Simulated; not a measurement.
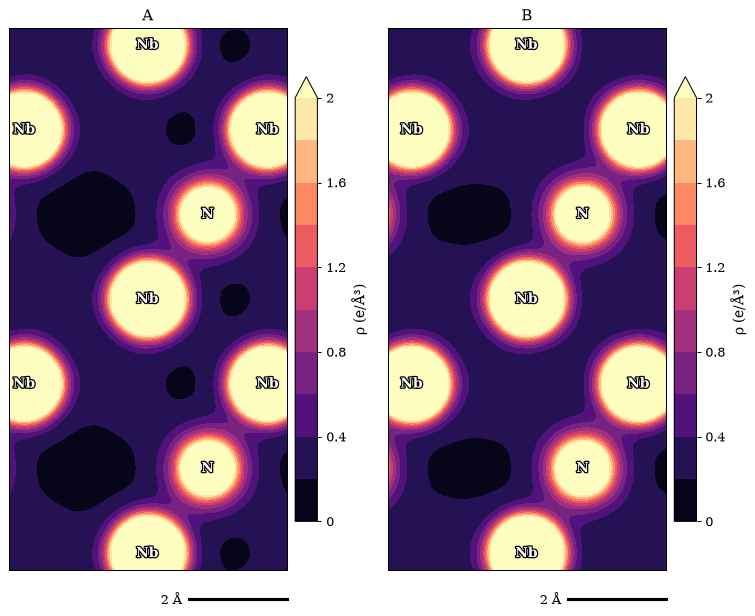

Nb2N. The valence electron density of two cells that differ in size and shape, on the (110) plane of each (indices in the axes of the calculation cell), at one length scale and on one colour scale; one has 12.2 and the other 13.0 Å³ an atom.

Method: DFT PBE, scalar-relativistic, plane waves, PAW.

The larger cell:

```
CELL_PARAMETERS angstrom
3.00910 0.00000 0.00000
-1.50455 2.60596 0.00000
0.00000 0.00000 4.99130
ATOMIC_POSITIONS crystal
Nb 0.66667 0.33333 0.25337
Nb 0.33333 0.66667 0.74663
N 0.00000 0.00000 0.50000
```

The smaller cell: a = 3.009 Å, b = 3.009 Å, c = 4.652 Å, α = 90.00°, β = 90.00°, γ = 120.00°.

Which is the denser cell? Describe the effect of the change.

Panel B is the smaller cell, by 7 % in volume. From the larger cell to the smaller, Nb–Nb goes from 3.01 to 2.88 Å, and the density at its midpoint from 0.25 to 0.3 e/Å³; Nb–N goes from 2.13 to 2.08 Å, and the density at its midpoint from 0.66 to 0.74 e/Å³; the pressure goes from 17 to 42 GPa.

Of two timed runs behind this (PBE single point; inputs of 3 atoms), the shorter needed 5.4 s of wall time and the longer 5.5 s, on 2 threads of Intel Xeon Platinum 8259CL (Skylake/Cascade Lake). The hosts were shared, so the times are rough. The program was a development build.
